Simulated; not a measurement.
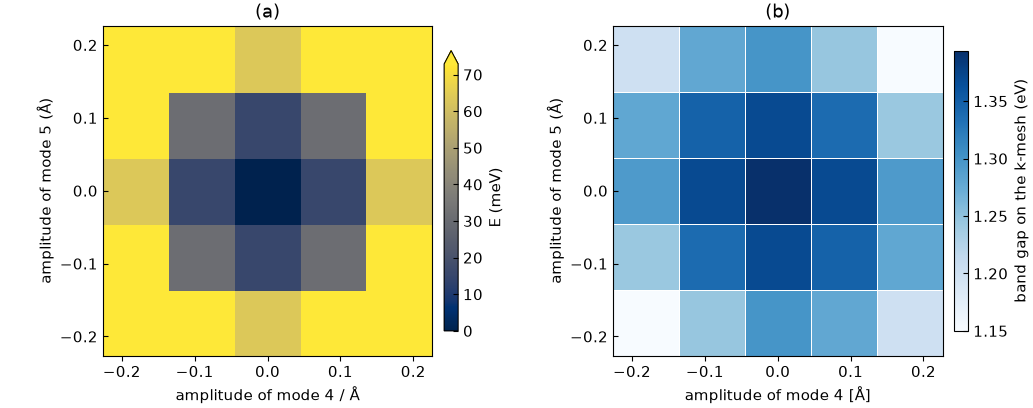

AlAs (F-43m, No. 216; 4 atoms in the cell). The energy is mapped over two normal modes frozen in (zone-centre modes of the 4-atom cell of this scan, which folds in the wave vector (0, 0, 1/2) of the primitive cell). The first coordinate is: amplitude of mode 4 (71 cm⁻¹), largest displacement; the second: amplitude of mode 5 (71 cm⁻¹), largest displacement. Nothing is relaxed (the cell and all other modes fixed). The scan uses a 5 × 5 grid; 13 points were computed and 12 follow by symmetry. Points are written as (first, second). Energies are in meV per cell, from the lowest grid point. All numbers below come from DFT LDA, scalar-relativistic, plane waves, PAW. Settings: cutoff 420 eV, k-mesh 9×9×8 in the order of the run's cell vectors, gaussian smearing 0.05 eV, no spin polarisation.

Panel (a) is the energy and panel (b) the computed band gap on the k-mesh on the same grid.

In the figure: one coloured cell a grid point, one colour for all values above the top of the scale.

Q: How does the band gap on the k-mesh vary over the map, and what is it at the lowest grid point?

A: It runs from 1.15 eV at (−0.18 Å, −0.18 Å) to 1.39 eV at (0.00 Å, 0.00 Å). At the lowest grid point, (0.00 Å, 0.00 Å), it is 1.39 eV.

```csv
"second ↓, first →",−0.18,−0.09,0.00,0.09,0.18
0.18,1.20,1.28,1.30,1.25,1.15
0.09,1.28,1.35,1.37,1.34,1.24
0.00,1.29,1.37,1.39,1.37,1.29
−0.09,1.24,1.34,1.37,1.35,1.28
−0.18,1.15,1.25,1.30,1.28,1.20
```

Cost: the run behind this (4 atoms in its input) needed 11 min of wall time on one thread of Intel Xeon Platinum 8259CL (Skylake/Cascade Lake). Launch command: `dft run input.yaml --threads 1 --pin off --max-ram 2048MiB --backend cpu --events-out ev --progress --plain --runs-dir out`. The host was shared, so the time is rough. The program was a development build.
